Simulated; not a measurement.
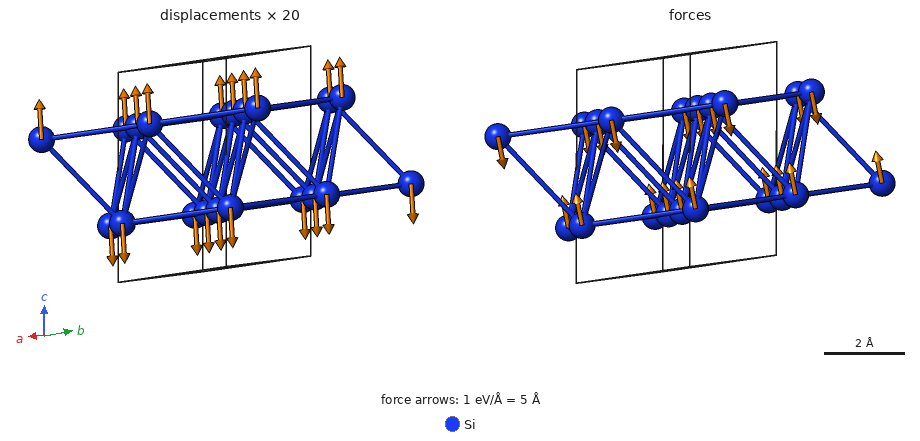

Left: a symmetric starting cell of Si (made from another compound by putting Si in place of Pb), with orange arrows for the displacements applied to it (without the part that the change of the cell carries along). Right: the displaced structure with the computed forces. Besides, the cell is strained by +5.1 % along b, +2.7 % along [3 0 −1], +1.5 % along [2 0 3] (volume +9.4 %). The picture is a ball-and-stick view of the conventional cell (2 times the calculation's cell), repeated 2 × 2 × 1 with one cell outlined, seen from a free direction. Lengths and directions refer to the drawn axes.

Level of theory: DFT PBE, scalar-relativistic, plane waves, PAW. Set-up: plane-wave cutoff 420 eV; k-point mesh 16 × 16 × 8; occupations gaussian; smearing width 0.1 eV; no spin polarisation.

Describe the distortion and the response.

Answer. Atoms are displaced by 0.05 Å relative to the cell. No relaxation follows. The starting cell wasn't computed here and needn't be at equilibrium, so the pressure needn't be due to the change alone. The pressure is −14.9 GPa (not all of it need come from the change, since the unchanged cell can be under pressure at this level too). The principal stresses (compression positive) are −14.4 GPa along [1 0 −2], −14.8 GPa along b, −15.4 GPa along [3 0 2]. The largest forces, 0.17 eV/Å, act on 2 Si atoms of the calculation's cell. The forces mostly point back along the displacements (cosine −0.95). Near-neighbour distances before and after: Si–Si 2.953 → 3.112 Å, Si–Si 2.918 → 3.066 Å, Si–Si 3.001 → 3.098 to 3.149 Å, Si–Si 2.857 → 2.799 Å. The space group stays C2/m (No. 12).

Time and hardware: the PBE single point behind this (2 atoms in its input) took 19 s (wall time) on one thread (processor not recorded). The program was a development build.
